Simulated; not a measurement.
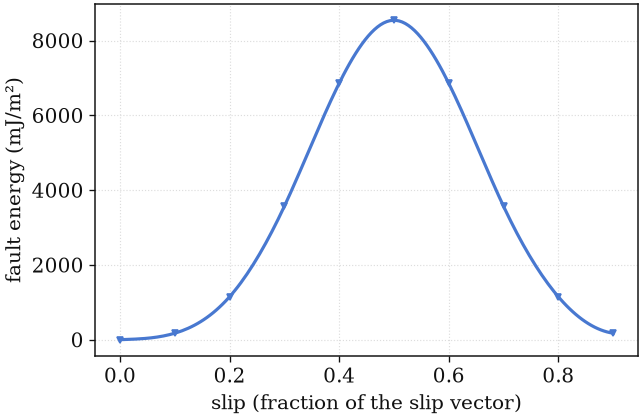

Plotted: fault energy against slip for TiSi, space group Cmmm (No. 65).

Starting cell:
```yaml
crystal:
  lattice:
    - [0.00000, 0.00000, -4.14290]
    - [-3.60079, 0.00000, 0.00000]
    - [0.00000, 15.15713, 0.00000]
  atoms:
    - { symbol: Ti, position: [0.94925, 0.00000, 0.18750] }
    - { symbol: Ti, position: [0.94925, 0.00000, 0.68750] }
    - { symbol: Ti, position: [0.44925, 0.50000, 0.18750] }
    - { symbol: Ti, position: [0.44925, 0.50000, 0.68750] }
    - { symbol: Ti, position: [0.44925, 0.50000, 0.93750] }
    - { symbol: Ti, position: [0.44925, 0.50000, 0.43750] }
    - { symbol: Ti, position: [0.94925, 0.00000, 0.93750] }
    - { symbol: Ti, position: [0.94925, 0.00000, 0.43750] }
    - { symbol: Si, position: [0.44925, 0.00000, 0.31250] }
    - { symbol: Si, position: [0.44925, 0.00000, 0.81250] }
    - { symbol: Si, position: [0.44925, 0.00000, 0.06250] }
    - { symbol: Si, position: [0.44925, 0.00000, 0.56250] }
    - { symbol: Si, position: [0.94925, 0.50000, 0.06250] }
    - { symbol: Si, position: [0.94925, 0.50000, 0.56250] }
    - { symbol: Si, position: [0.94925, 0.50000, 0.31250] }
    - { symbol: Si, position: [0.94925, 0.50000, 0.81250] }
```

Computed with an electronic-structure code: rigid slide of a crystal across a plane by tilting cell vector c, one fault a cell, unrelaxed, by plane-wave density functional theory with PAW datasets, free energies less that of the undisturbed cell; scalar-relativistic. Level: PBEsol, no spin polarisation.

```
          setting                                       value
      wave cutoff                                      420 eV
           k mesh                                      9×11×3
      occupations                                    Gaussian
   smearing width                                     0.15 eV
          k shift                      (0, 0, 0) (mesh steps)
            start                                     relaxed
height of the cut               0 (fraction of cell vector c)
      slip vector  (1, 0) (multiples of cell vectors a and b)
```

The points at slip 0.6, 0.7, 0.8 and 0.9 follow from computed ones by symmetry.

Question: How high is the barrier to slip, and is there a metastable fault?

Answer: The highest fault energy among the points, a lower bound to the barrier to rigid slip along this vector, is 8540 mJ/m² at slip 0.5; no local minimum, hence no metastable fault, shows among the points.

Question: What does the calculation give for the spacing at cut?

Answer: 1.89 Å.

Note: atoms far too close at some points of the scan.

Run times: 6 of the runs behind this (PBEsol single point; inputs of 16 atoms) took 16 to 44 s of wall time each (median 32 s), on 2 threads of Intel Xeon 6975P-C (Granite Rapids). Launch command: `dft run input.yaml --threads 2 --pin off --max-ram 5120MiB --backend cpu --events-out ev --progress --plain --runs-dir out`. The hosts were shared with other jobs. The program was a development build.
